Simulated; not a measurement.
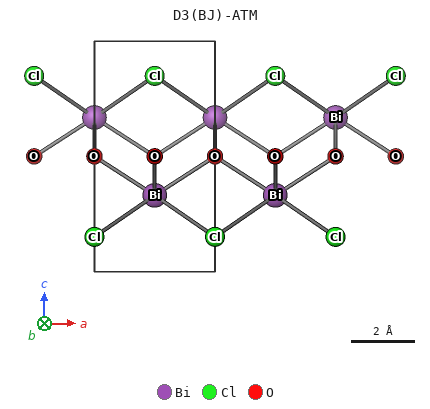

Solid BiClO (set up in P4/nmm), relaxed (cell and atoms) with several dispersion corrections. The picture shows the result with D3(BJ)-ATM. A ball-and-stick model of the cell of the calculation, repeated 2 × 1 × 1 with one cell outlined, seen along the b axis.

Computed with an electronic-structure code: r2SCAN, built-in PAW. (plane-wave cutoff 500 eV; k-point mesh 7 × 7 × 4; occupations fermi-dirac; smearing width 0.05 eV; no spin polarisation; cell and atoms relaxed; force threshold 0.01 eV/Å)

```json
{"dispersion correction": "D3(BJ)-ATM", "volume (Å³/atom)": "18.723", "a (Å)": "3.888", "c (Å)": "7.433"}
{"dispersion correction": "D3(BJ)", "volume (Å³/atom)": "18.600", "a (Å)": "3.887", "c (Å)": "7.388"}
{"dispersion correction": "none", "volume (Å³/atom)": "19.153", "a (Å)": "3.894", "c (Å)": "7.580"}
{"dispersion correction": "rVV10", "volume (Å³/atom)": "18.568", "a (Å)": "3.887", "c (Å)": "7.376"}
{"dispersion correction": "D4", "volume (Å³/atom)": "?", "a (Å)": "?", "c (Å)": "?"}
```

Fill in the missing row.

Answer. With D4 the volume falls between D3(BJ) (18.600) and D3(BJ)-ATM (18.723). The calculation gives 18.717 Å³/atom (a = 3.888 Å, c = 7.428 Å). In order of volume: rVV10 < D3(BJ) < D4 ≈ D3(BJ)-ATM < none; the spread is 3.2 %.

Each member starts from this one structure; whether another phase lies lower wasn't checked.

Time and hardware: 5 timed runs behind this (inputs of 6 atoms) needed 40 to 71 s of wall time each (median 55 s), on 2 threads of Arm Neoverse V1. For example: r2SCAN+D3(BJ) cell relaxation, 40 s; r2SCAN+D4 cell relaxation, 55 s; r2SCAN cell relaxation, 66 s. The times give a sense of scale, and aren't a controlled comparison. The hosts were shared with other jobs. The program was a development build.
